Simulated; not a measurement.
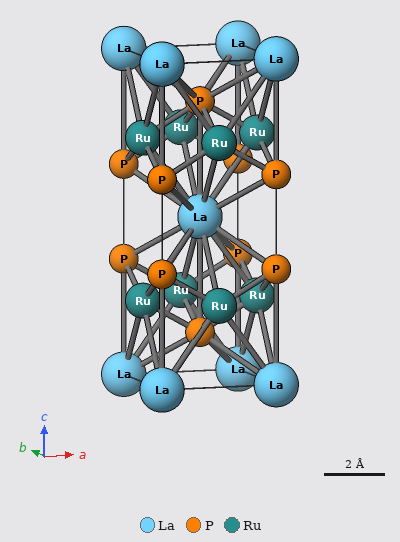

*The input geometry (ball-and-stick view of the cell 2 times as large as that of the calculation, set on its symmetry axes, seen slightly off an axis).*

Band-structure calculation of LaRu2P2

- system: LaRu2P2 (5 atoms in the cell)
- method: DFT r2SCAN, scalar-relativistic, plane waves, PAW, no spin polarisation

The structure derives from a Materials Project entry.

**The input**
```yaml
crystal:
  lattice:
    - [-2.0121960996, 2.0121960996, 5.4948181077]
    - [2.0121960996, -2.0121960996, 5.4948181077]
    - [2.0121960996, 2.0121960996, -5.4948181077]
  atoms:
    - { symbol: La, position: [0.0, 0.0, 0.0] }
    - { symbol: P, position: [0.645533468, 0.645533468, 0.0] }
    - { symbol: P, position: [0.354466532, 0.354466532, 0.0] }
    - { symbol: Ru, position: [0.75, 0.25, 0.5] }
    - { symbol: Ru, position: [0.25, 0.75, 0.5] }
basis:
  ecutwfc: 500
kpoints:
  mp_grid: { grid: [12, 12, 12] }
  band_path:
    path:
      - [[0.0, 0.0, 0.0], [0.0, 0.0, 0.5], [0.25, 0.25, 0.25], [0.0, 0.5, 0.0], [0.0, 0.0, 0.0], [0.5, 0.5, -0.5], [0.2835254, 0.7164746, -0.2835254]]
      - [[-0.2835254, 0.2835254, 0.2835254], [0.0, 0.0, 0.0]]
      - [[0.0, 0.0, 0.5], [-0.0670508, 0.0670508, 0.5]]
      - [[0.5, 0.5, -0.0670508], [0.5, 0.5, -0.5]]
    npoints: 14
hamiltonian:
  xc: r2scan
scf:
  occupations: { method: gaussian, width: 0.1 }
  n_extra_bands: 12
output:
  forces: true
  stress: true
  eigenvalues: true
  populations: true
  dos: { projected: true, de: 0.02, nscf_kmesh: { grid: [18, 18, 18] } }
  bader: true
  write_density: true
  write_potential: true
  elf: true
  volumetric_format: npy
```

Machine: 2 threads of Intel Xeon (Granite Rapids), 32 GiB of memory available, shared host.

Command:
```bash
dft run input.yaml --threads 2 --pin off --max-ram 5120MiB --backend cpu --events-out ev --progress --plain --runs-dir out
```

**The program's output**
```
La: projections on atomic orbitals take those of the free atom [Kr 4d10] 4f0 5s2 5p6 5d1 6s2, of charge +0.00 (hamiltonian.pseudopotentials.projection_atoms); the dataset's partial waves leave at most 1.9e-5 of an orbital's norm unspanned inside its sphere
scf.n_extra_bands = 12 over 27 filled bands (N_el = 53.0): the run solves 39 bands
Engine: dft, x86_64-unknown-linux-gnu
Pseudopotentials: kind: paw
Pseudopotential: La, paw, valence charge 11, recommended cutoff 500 eV (meta_gga), La.paw
Pseudopotential: P, paw, valence charge 5, recommended cutoff 500 eV (meta_gga), P.paw
Pseudopotential: Ru, paw, valence charge 16, recommended cutoff 500 eV (meta_gga), Ru.paw
Functional definition: r2SCAN
  parameter k0 = 0.174
  parameter k1 = 0.065
  parameter a1 = 4.9479
  exchange = r2scan_x(k0 = k0, k1 = k1, a1 = a1)
  correlation = r2scan_c
Crystal: 5 atoms, lattice volume = 88.993 Å³
Basis set: ecut = 500 eV, 2293 PW (Γ), exchange–correlation on 192×192×192 points (64 copies of the dense FFT grid, shifted against one another)
Bands: 39, of which v1, the nominal top of the filled ones, is band 27 counted from 1 (26 counted from 0)
Symmetry: 16 space group operations
Space group: I4/mmm (ITA 139), of the structure as read, at distance tolerance 4.5e-5 Å
k-points: 163 of 1728
Non-local potential: La, projectors of the file, l = 0: 3, l = 1: 2, l = 2: 2, l = 3: 3
Non-local potential: P, projectors of the file, l = 0: 2, l = 1: 2, l = 2: 2
Non-local potential: Ru, projectors of the file, l = 0: 3, l = 1: 2, l = 2: 2, l = 3: 1
PAW form: soft (Blöchl's): semilocal exchange-correlation on the pseudo side does not see the compensation charge
PAW frozen core: La, regenerated for the run's functional (the file was generated under x = pbe(κ = 0.804, μ = 0.2195149727645171), c = pbe(β = 0.06672455060314922))
PAW frozen core: P, regenerated for the run's functional (the file was generated under x = pbe(κ = 0.804, μ = 0.2195149727645171), c = pbe(β = 0.06672455060314922))
PAW frozen core: Ru, regenerated for the run's functional (the file was generated under x = pbe(κ = 0.804, μ = 0.2195149727645171), c = pbe(β = 0.06672455060314922))
PAW one-centre angular grid: La, 974 points (default); XC on 160 Gauss nodes
PAW one-centre angular grid: P, 302 points (default); XC on 160 Gauss nodes
PAW one-centre angular grid: Ru, 590 points (default); XC on 160 Gauss nodes
Initial density: superposition of atomic densities (neutral atoms: chi_scale 0, normalization atom), corrected by the library's trained network
Initial wavefunctions: pseudopotential atomic-orbital guess
Functional: x = r2scan, c = r2scan; τ floored in thin density (d = 2e-4 eV/Å³)
SCF iter   1: F=—  HF=-19570.140433 eV  |F-HF|=—  |Δ(HF+E_count)|=         —  Δρ=9.65e-3  dr2=1.66e-1  dr2_τ=5.65e-2  ethr=1.77e-3  ⟨swp⟩=6.1  Hψ=27162  notcnv=0  defer=11
preconditioner: auto → Kerker (q_TF=auto, 2.503 Å⁻¹)  [metal: Δε(μ)=0.018 eV  Ē_g=9.401 eV  σ=0.100 eV  W_gap=0.10  n_scr=32 (ndim 8)  ℏωp=23.3 eV  f_vac=0.000  D(μ)=2.57/eV (n_scr^D=14)]
SCF iter   2: F=—  HF=-19570.207726 eV  |F-HF|=—  |Δ(HF+E_count)|=   6.73e-2  Δρ=5.26e-3  dr2=3.99e-2  dr2_τ=2.49e-3  ethr=3.14e-4  ⟨swp⟩=2.6  Hψ=10542  notcnv=0  defer=834
SCF iter   3: F=—  HF=-19570.204286 eV  |F-HF|=—  |Δ(HF+E_count)|=   3.44e-3  Δρ=1.60e-3  dr2=5.78e-3  dr2_τ=3.52e-4  ethr=7.52e-5  ⟨swp⟩=2.9  Hψ=9524  notcnv=0  defer=834
SCF iter   4: F=—  HF=-19570.204180 eV  |F-HF|=—  |Δ(HF+E_count)|=   1.06e-4  Δρ=5.54e-4  dr2=2.48e-4  dr2_τ=2.17e-5  ethr=1.09e-5  ⟨swp⟩=2.5  Hψ=8808  notcnv=0  defer=834
SCF iter   5: F=—  HF=-19570.204256 eV  |F-HF|=—  |Δ(HF+E_count)|=   7.57e-5  Δρ=1.67e-4  dr2=6.38e-5  dr2_τ=1.51e-6  ethr=4.68e-7  ⟨swp⟩=2.0  Hψ=8591  notcnv=0  defer=834
SCF iter   6: F=—  HF=-19570.204373 eV  |F-HF|=—  |Δ(HF+E_count)|=   1.17e-4  Δρ=9.87e-5  dr2=2.42e-5  dr2_τ=8.42e-7  ethr=1.20e-7  ⟨swp⟩=2.0  Hψ=9220  notcnv=0  defer=834
SCF iter   7: F=—  HF=-19570.204370 eV  |F-HF|=—  |Δ(HF+E_count)|=   2.45e-6  Δρ=4.36e-5  dr2=4.78e-6  dr2_τ=3.03e-8  ethr=4.56e-8  ⟨swp⟩=1.8  Hψ=5821  notcnv=0  defer=834
SCF iter   8: F=—  HF=-19570.204370 eV  |F-HF|=—  |Δ(HF+E_count)|=   4.96e-7  Δρ=9.52e-6  dr2=2.17e-7  dr2_τ=1.69e-9  ethr=9.03e-9  ⟨swp⟩=2.0  Hψ=6578  notcnv=0  defer=834
SCF iter   9: F=-19570.204370 eV  HF=-19570.204370 eV  |F-HF|=4.31e-9  |Δ(HF+E_count)|=   1.93e-8  Δρ=1.53e-6  dr2=6.26e-9  dr2_τ=7.95e-11  ethr=1.89e-10  ⟨swp⟩=15.4  Hψ=47813  notcnv=0
SCF 1 converged in 9 iterations: F = -19570.204370 eV  dr2 = 6.26e-9
  greatest PAW one-centre occupation: 0.998 electrons in one spin orbital (limit 2), on the Ru atom at site 4 (counted from 0), in its partial waves of l = 1
```

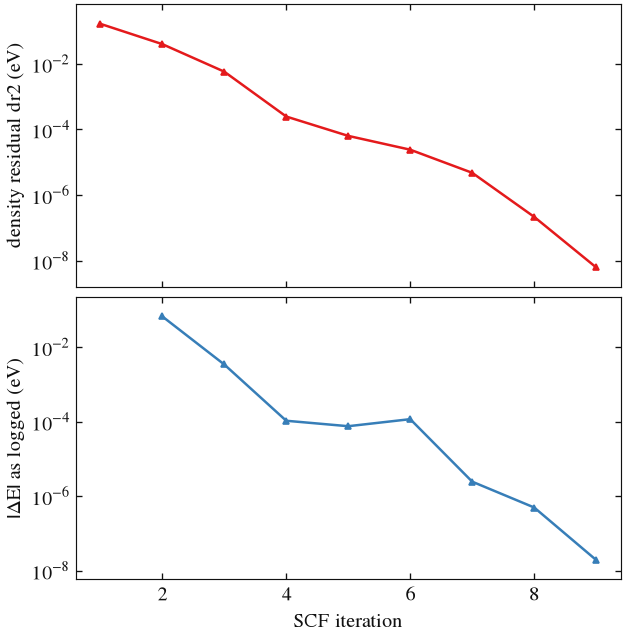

*Convergence of the self-consistent field: density residual dr2 and size of the energy change against the SCF iteration.*

The residual falls at every step.

```
NSCF: frozen V_eff on 130 k-points
NSCF: frozen V_eff on 480 k-points
SCF converged after 9 iterations
Free energy (F): -19570.204370 eV
Harris-Foulkes:  -19570.204370 eV  (|F-HF|=4.31e-9)
Internal energy: -19570.190916 eV  (E = F + TS)
E sigma→0 (E₀):  -19570.197643 eV
Entropy (-TS):   -0.013454 eV (-2.691 meV/atom)
Fermi energy:    15.524356 eV
--- Per-component energies (eV) ---
  E_band       = -314.397544
  E_kinetic    = 1373.826248
  E_local      = -4870.871022  (includes V_loc(G=0)·N_el)
  E_nonlocal   = 847.641070
  E_hartree    = 1826.565063
  E_xc         = -622.257590
  E_vxc        = -831.757594  (∫ρ·V_xc dr)
  E_paw        = -13549.282252  (= ΣΔE_a)
  E_vpaw       = -538.575218  (= ΣTr[D̂ρ^β])
  E_aug_tail   = 0.000169  (compensation charges beyond the density's cutoff)
  E_vtau       = 52.204373  (kinetic-family band-sum trace: ∫τ·v_τ [+ j·A + Jᵃ·Aᵃ] dr)
  E_ewald      = -4575.077519
  E_core_change = -0.735083  (= ΣΔE_core)
  E_smearing   = -0.013454  (= −TS)
  E_closure    = 0.000000  (closes the sum)
  Σ components = -19570.204370   (vs F -19570.204370, Δ=0.00e0)
--- Forces (eV/Å), atoms counted from 1 ---
  atom   1  La     0.00000000     0.00000000     0.00000000
  atom   2  P      0.00000000     0.00000000    -0.00309359
  atom   3  P     -0.00000000    -0.00000000     0.00309359
  atom   4  Ru     0.00000000     0.00000000     0.00000000
  atom   5  Ru     0.00000000     0.00000000     0.00000000
  max |Σ_I F_I| component: 4.34e-19 eV/Å
--- Stress (GPa, compression-positive) ---
       -0.007130       0.000000       0.000000
        0.000000      -0.007130       0.000000
        0.000000       0.000000       0.017320
  P = ⅓ Tr σ = 0.0010 GPa (0.010 kbar)
--- Band table (eV; the first three rows and the last of 163) ---
  k-point 0: bands = ["-59.3557", "-59.2889", "-28.8592", "-28.8592", "-28.5356", "-28.5305", "-28.5305", "-28.4485", "-18.4988", "-1.9017", "-1.6613", "-1.6613", "2.2881", "3.8938", "8.6317", "9.8995", "9.8995", "10.6544", "10.6773", "11.6524", "11.6524", "13.7413", "14.0733", "14.6630", "14.8384", "14.8384", "15.1308", "16.8434", "17.2020", "17.2020", "17.6857", "17.7711", "17.8661", "17.9738", "17.9738", "18.8388", "19.1801", "19.2160", "19.2160"]
  k-point 1: bands = ["-59.3534", "-59.2911", "-28.8630", "-28.8352", "-28.5568", "-28.5325", "-28.5281", "-28.4512", "-18.4943", "-1.8903", "-1.7125", "-1.6877", "2.4275", "3.9138", "8.7759", "9.7204", "9.9914", "10.5681", "10.8382", "11.4109", "11.8245", "13.6613", "14.0868", "14.5321", "14.6903", "14.7557", "15.1323", "16.8074", "16.8524", "17.2922", "17.7208", "17.7834", "17.8642", "17.9516", "17.9685", "18.3931", "19.0356", "19.3192", "19.5202"]
  k-point 2: bands = ["-59.3473", "-59.2972", "-28.8731", "-28.7693", "-28.6281", "-28.5241", "-28.5215", "-28.4587", "-18.4824", "-1.8603", "-1.8294", "-1.7588", "2.7800", "3.9696", "8.9582", "9.5896", "10.2468", "10.5081", "10.7787", "11.1889", "12.0671", "13.5121", "13.9905", "14.1427", "14.3756", "14.4005", "15.2669", "16.2579", "16.8636", "17.4746", "17.7203", "17.8210", "17.8744", "17.9003", "17.9323", "18.0818", "19.3549", "19.4489", "19.5852"]
  k-point 162: bands = ["-59.3557", "-59.2889", "-28.8593", "-28.8593", "-28.5360", "-28.5305", "-28.5305", "-28.4484", "-18.4954", "-2.0336", "-1.6535", "-1.6535", "3.0684", "3.2971", "8.7253", "9.6781", "9.6781", "10.3285", "10.6901", "11.6465", "11.6465", "12.8153", "14.8458", "14.8839", "15.4898", "15.4898", "16.4824", "16.8434", "17.0724", "17.3407", "17.6535", "17.6535", "17.8518", "18.0976", "18.1706", "18.1706", "18.8281", "18.9161", "18.9161"]
--- Löwdin populations: 5 sites ---
  site symbol       q [e]
     0     La     10.7229
     1      P      4.9304
     2      P      4.9304
     3     Ru     15.9874
     4     Ru     15.9874
  spilling = 0.008332 (of n_electrons = 53.000000)
--- Bader charges: 5 sites ---
  site symbol  charge [e]  shift [e]
     0     La      1.5963     0.0000
     1      P     -0.5929     0.0003
     2      P     -0.5929     0.0003
     3     Ru     -0.2052     0.0003
     4     Ru     -0.2052     0.0003
  estimated error of the sums over rays = 7.5e-4 e
```

**File bader_charges.tsv**
```
# site	symbol	x_ang	y_ang	z_ang	partial_charge_e	electrons	volume_ang3	relative_density_drop	shared_charge_e	partial_wave_shift_e
# quadrature_error_electrons = 7.5e-4
0	La	0.0000	0.0000	0.0000	1.59628	55.40372	21.55	-	1.59628	0.00000
1	P	0.0000	0.0000	7.0942	-0.59293	15.59293	17.46	-	-0.59293	0.00030
2	P	0.0000	0.0000	3.8955	-0.59292	15.59292	17.46	-	-0.59292	0.00030
3	Ru	0.0000	2.0122	2.7474	-0.20522	44.20522	16.26	-	-0.20522	0.00030
4	Ru	2.0122	0.0000	2.7474	-0.20522	44.20522	16.26	-	-0.20522	0.00030
```

**File populations.tsv**
```
# site	symbol	l	j	q
# orbitals = lowdin
# n_electrons = 53.000000
# spilling = 0.008332
# projection_atom_La: [Kr 4d10] 4f0 5s2 5p6 5d1 6s2
0	La	0_5S	-	1.949132
0	La	0_6S	-	0.426733
0	La	1_5P	-	5.968022
0	La	2_5D	-	2.155122
0	La	3_4F	-	0.223890
1	P	0_3S	-	1.432549
1	P	1_3P	-	3.497824
2	P	0_3S	-	1.432549
2	P	1_3P	-	3.497824
3	Ru	0_4S	-	1.949920
3	Ru	0_5S	-	0.538866
3	Ru	1_4P	-	5.987257
3	Ru	2_4D	-	7.511347
4	Ru	0_4S	-	1.949920
4	Ru	0_5S	-	0.538866
4	Ru	1_4P	-	5.987257
4	Ru	2_4D	-	7.511347
```

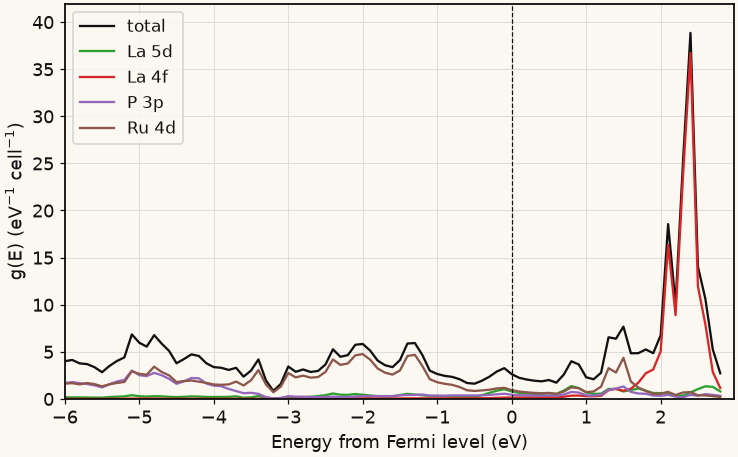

*Density of states (projected on Löwdin-orthogonalised atomic shells), with energies from the Fermi level.*

There are states at the Fermi level: a metal at this level of theory.

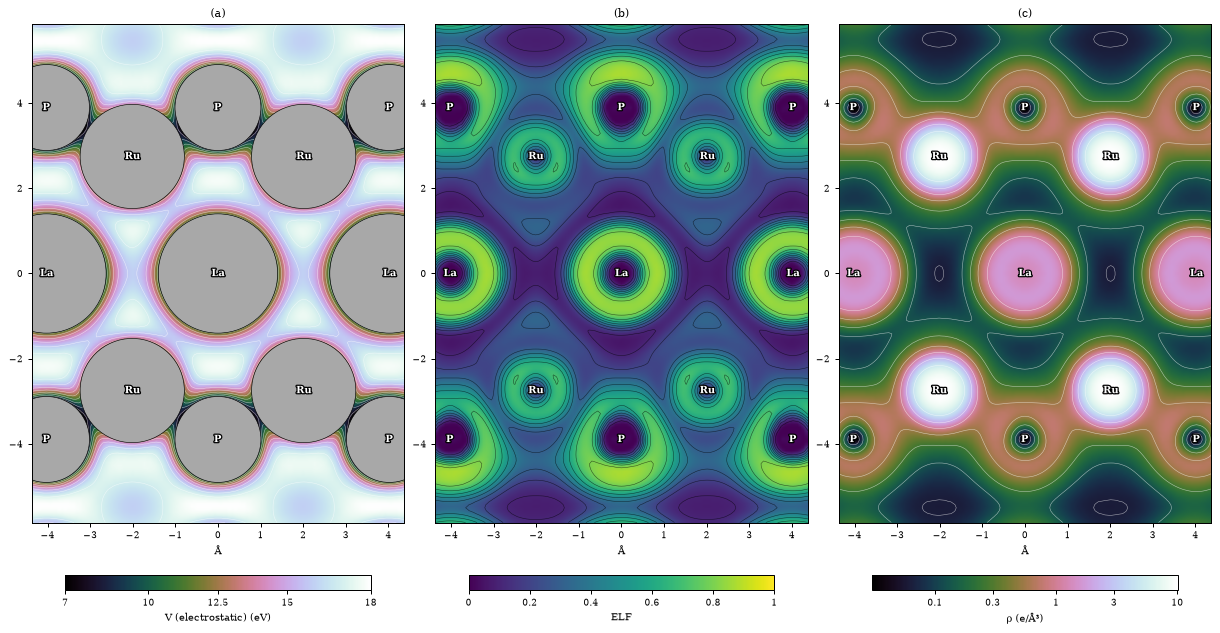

*(a) electrostatic potential energy of an electron; (b) ELF; (c) valence pseudo-density on the (010) plane of the conventional cell. Grey discs, where drawn, cover atomic cores.*

Atoms in the plane: La, P and Ru. P–Ru (2.32 Å): the density is about 0.69 e/Å³ at the midpoint; the ELF is about 0.40 at the midpoint. La–Ru (3.41 Å): the density is about 0.13 e/Å³ at the midpoint; the ELF is about 0.15 at the midpoint; no shared electron pair. Away from the nuclei the density in this plane falls to 0.06 e/Å³ at its lowest. The strong features right at La and Ru lie inside the PAW spheres (semicore, d or f shells) and say nothing about bonding. Outside the cores the potential energy rises away from the atoms and is highest about 1.6 Å from the nearest atoms; outside the discs it spans about 11 eV, and its zero is arbitrary. The plotted fields are those of the smooth pseudo-waves, so they aren't physical inside the PAW spheres.

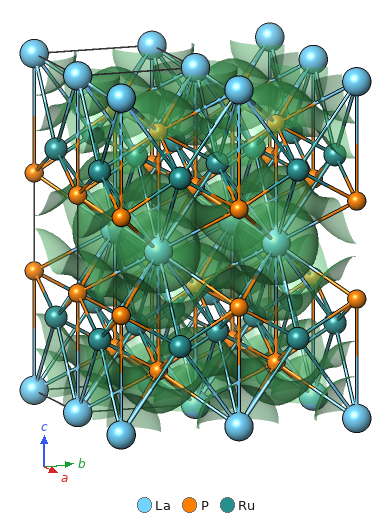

*Isosurface of the valence electron density at 0.2 e/Å³ (green), seen slightly off an axis. Sticks mark near contacts. The outline is the cell set on symmetry axes.*

At this value the density is joined into sheets; it holds about 90 % of the electrons treated as valence (semicore included). It is pinched off along the La–P (3.26 Å) and La–Ru (3.41 Å) contacts. On the grid the lowest density along these lines, outside the cores, is 0.67 e/Å³ (P–Ru, 2.32 Å), 0.14 e/Å³ (La–P, 3.26 Å) and 0.13 e/Å³ (La–Ru, 3.41 Å).

**Key numbers**

```csv
quantity,value
outcome,converged
space group (tolerance 0.01 Å),I4/mmm (139)
electrons treated,53
free energy,−19570.2044 eV
Fermi energy,15.524 eV
gap on the k-point mesh,none (metallic)
pressure,0.00 GPa
largest force (length of the vector),0.003 eV/Å
wall time,63 s (CPU time 2.1 min)
peak memory,1.7 GiB
```
